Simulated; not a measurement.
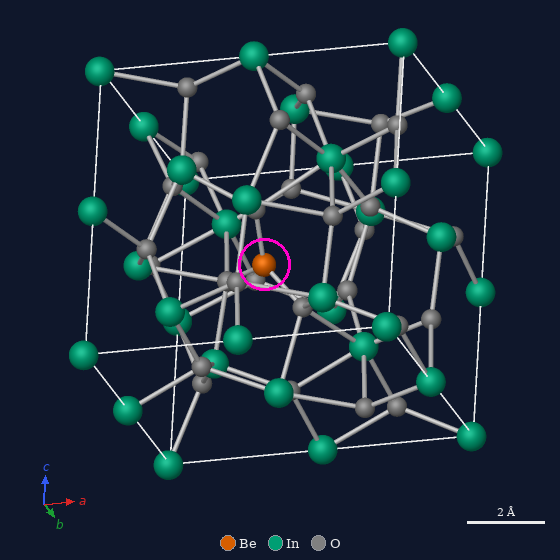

Drawn in the ball-and-stick manner and seen from a general direction. The parallelepiped is the supercell. The host is In2O3, in a cell of 40 sites, and the cell carries a charge of -1. A ring marks the defect's site.

### What defect is present?

Beryllium on an indium site (a substitutional impurity). It is bonded to three O in a trigonal planar arrangement at about 1.6 Å.

The atoms were relaxed in the host's cell with DFT PBE, scalar-relativistic, plane waves, PAW.

Timing: the PBE relaxation behind this (40 atoms in its input) took 38 s of wall time on 8 threads of Arm Neoverse V2, with a peak memory of 1.4 GiB. The machine was shared with other jobs. The program was a development build.
